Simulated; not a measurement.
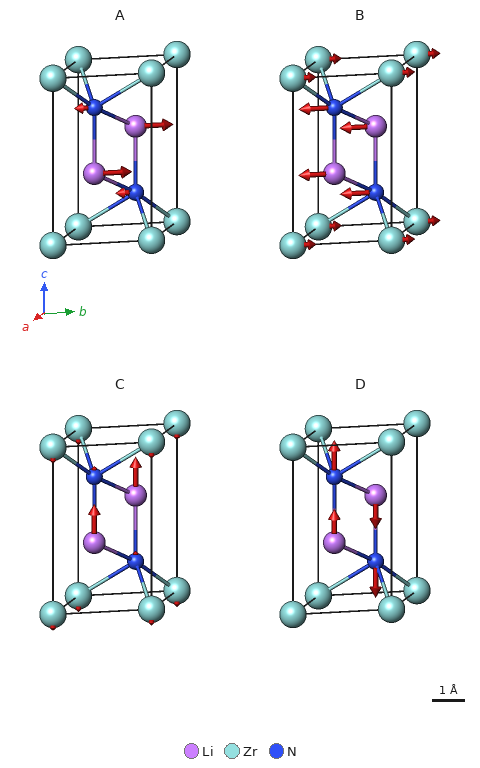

Four optical modes of solid Li₂ZrN₂ at the zone centre, in no order (one member of each degenerate set). Displacements are drawn as red arrows; their common scale and sign are arbitrary. The picture is a ball-and-stick view of the cell of the calculation, seen slightly off an axis.

Method: DFT PBE, scalar-relativistic, plane waves, PAW. Set-up: plane-wave cutoff 420 eV; k-point mesh 12 × 12 × 6; occupations fixed; no spin polarisation.

Frequencies are those without the non-analytic (LO–TO) term.

Order them from the lowest to the highest frequency (imaginary ones first).

B (192 cm⁻¹), A (432 cm⁻¹), C (495 cm⁻¹), D (616 cm⁻¹). B, E_u: The N and Li sublattices move against the Zr sublattice, along b; the kinetic energy is shared as N 48 %, Zr 31 %, Li 21 %. A, E_u: The Zr atoms hardly move; the Li sublattice moves against the N sublattice, along b; it stretches short Li–N bonds (2.09 Å); the kinetic energy is shared as Li 69 %, N 31 %. C, A₂u: The Li and N sublattices move against the Zr sublattice, along c; it stretches the Li–N bonds (2.16 Å); the kinetic energy is shared as Li 79 %, Zr 19 %, N 2 %. D, A₁g: The Zr atoms stay at rest; all motion is along c; atoms of one kind move against one another, with no net shift of any sublattice; the kinetic energy is shared as N 74 %, Li 26 %.

The PBE phonon run behind this took 25 min of wall time on one thread of Intel Xeon at 2.5 GHz (Skylake/Cascade Lake), with a peak memory of 1.4 GiB. The command was `dft run input.yaml --threads 1 --pin off --max-ram 2560MiB --backend cpu --events-out ev --progress --plain --runs-dir out`. The host was shared with other jobs. The program was a development build.
